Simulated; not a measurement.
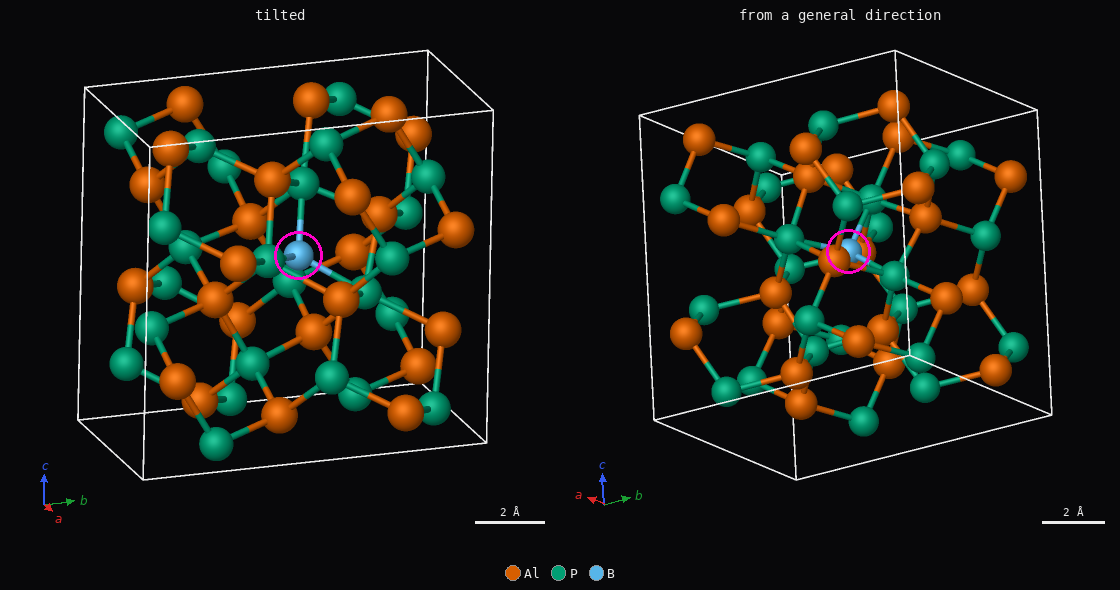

A ball-and-stick rendering, viewed slightly off an axis and from a general direction. The supercell is drawn as a box. The host is AlP, in a cell of 48 sites, and the cell carries a charge of +1. A ring marks the defect's site.

> How does this supercell depart from the perfect host?

An interstitial boron atom. It is bonded to three P in a trigonal pyramidal arrangement at about 2.2 Å.

The atoms were relaxed in the host's cell with DFT PBE, scalar-relativistic, plane waves, PAW.

Run time: the PBE relaxation behind this (49 atoms in its input) took 2.5 min (wall time) on 4 threads of Arm Neoverse N1, with a peak memory of 1.7 GiB. The machine was shared, and the program was a development build.
